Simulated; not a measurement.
# Calculations on SnO2

### Relaxation

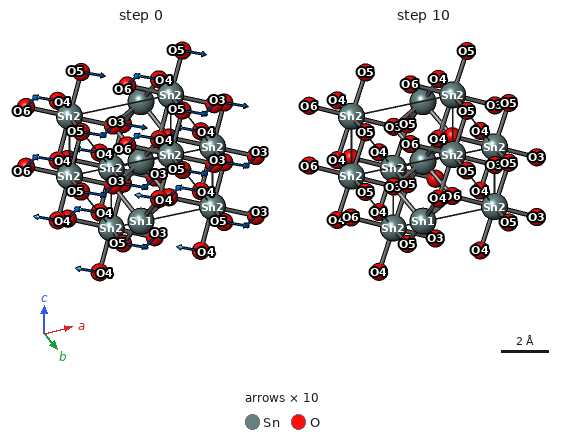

The structure of a crystal of SnO2 (set up in Pnnm) before (left) and after (right) a relaxation, at one scale. The blue arrows give the displacements, 10 times their true length.

The picture is a ball-and-stick view of the cell of the calculation, seen from a free direction.

Case: strain along c alone, the other axes held, atoms relaxed: -6.0 %.

The calculation used an electronic-structure code, DFT LDA, scalar-relativistic, plane waves, PAW. Set-up: plane-wave cutoff 420 eV; k-point mesh 6 × 6 × 8; occupations gaussian; smearing width 0.02 eV; no spin polarisation; atoms relaxed in a fixed cell; force threshold 0.008 eV/Å; at most 40 steps.

What changed between the two?

The largest moves, 0.11 Å, are those of O3, O4, O5 and O6. O4 goes along [−1 −1 0]. Sn stays in place. The cell stays as it was. Some distances before and after: Sn1–O3 1.991 → 2.000 Å, Sn1–O4 2.029 → 2.024 Å. The space group (tolerance 0.01 Å) goes from P4_2/mnm (No. 136) to Pnnm (No. 58). The energy falls by 1.2 meV per atom in 7 accepted moves (10 points after the start). The largest force component goes from 0.19 to 0.002 eV/Å. The line search rejected the trial step at point 5 of the run, counted from 0. 2 steps only repeated the SCF at the same geometry. The forces were under the threshold at step 2, but the run went on from there. Cost: 2.7 min on 1 thread of Intel(R) Xeon(R) Processor @ 2.50GHz (Skylake/Cascade Lake) (shared host), peak memory 0.44 GiB.

### Relaxation

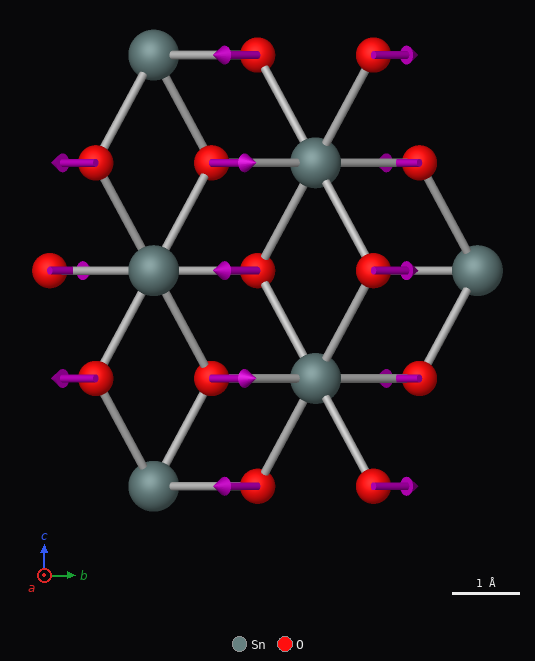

A relaxation of crystalline SnO$_{2}$ (set up in Pnnm) (coarse preliminary run). The starting structure is drawn; purple arrows show the displacements (the part carried along by the change of the cell is left out), 10 times their true length.

A ball-and-stick model of the atoms within 4.2 Å of the atom that moves most (axes of the cell of the calculation), seen along the a axis.

Computed with an electronic-structure code, DFT LDA, scalar-relativistic, plane waves, PAW. Set-up: plane-wave cutoff 420 eV; k-point mesh 4 × 4 × 6; occupations gaussian; smearing width 0.1 eV; no spin polarisation; cell and atoms relaxed; force threshold 0.05 eV/Å; at most 80 steps.

What happened in the run?

The largest moves relative to the cell, 0.093 Å, are those of O atoms. Sn stays in place. The volume changes by −5.6 %, with a 4.788 → 4.723 Å (−1.4 %), b 4.867 → 4.731 Å (−2.8 %), c 3.241 → 3.191 Å (−1.5 %). Some distances before and after: O–Sn 2.096 → 2.046 Å. The space group (tolerance 0.01 Å) goes from Pnnm (No. 58) to P4_2/mnm (No. 136). Over 4 accepted moves (5 points after the start) the energy falls by 29.4 meV per atom. Largest force component: 0.17 eV/Å at the start, 0.0016 eV/Å at the end. The pressure goes from −11.22 to −0.44 GPa. At 1 point the geometry stayed and the basis and grid were re-selected for the new cell (energy shift of 3.8 meV per atom at most each time). The run took 64 s on 1 thread of Intel(R) Xeon(R) Processor @ 2.50GHz (Skylake/Cascade Lake), on a shared host, peak memory 0.39 GiB.

### Series

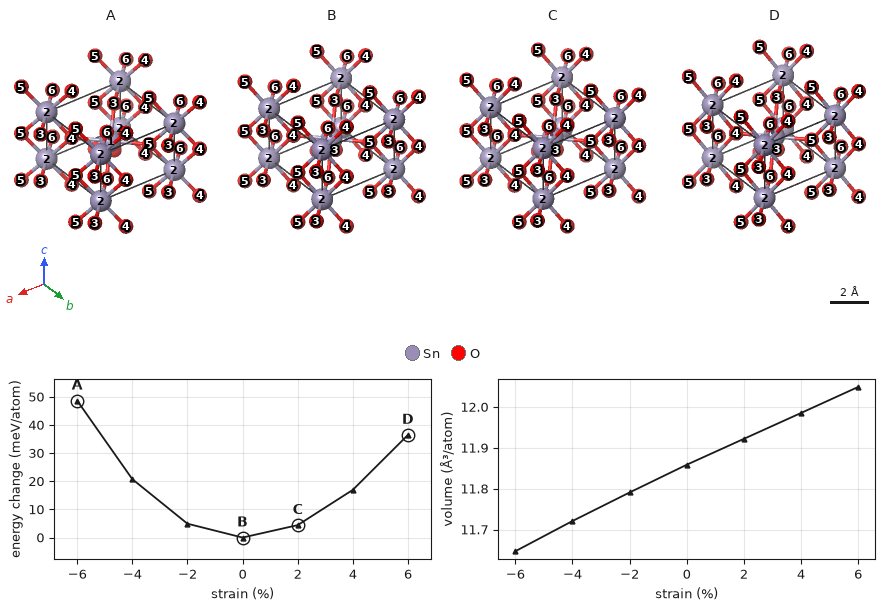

Members of a series of calculations on crystalline SnO₂ (set up in Pnnm), marked on the first curve. Style: ball-and-stick. Shown: the cell of the calculation, from a free direction.

Theory: DFT LDA, scalar-relativistic, plane waves, PAW. Set-up: plane-wave cutoff 420 eV; k-point mesh 6 × 6 × 8; occupations gaussian; smearing width 0.02 eV; no spin polarisation.

> Describe the series.

Uniaxial strain along c; a, b and atoms relaxed. A (strain −6.0 %): energy change 48.6 meV/atom, volume 11.65 Å³ per atom. B (strain 0.0 %): energy change 0.0 meV/atom, volume 11.86 Å³ per atom. C (strain 2.0 %): energy change 4.4 meV/atom, volume 11.92 Å³ per atom. D (strain 6.0 %): energy change 36.5 meV/atom, volume 12.05 Å³ per atom. The rest compares A with D. The drawn cell changes as follows: a 4.827 → 4.624 Å (−4.2 %), b 4.828 → 4.624 Å (−4.2 %), c 2.999 → 3.381 Å (+12.8 %); the volume changes by +3.5 %. Near-neighbour distances before and after: O–Sn 2.013 → 2.106 Å, O–Sn 2.070 → 2.014 Å.
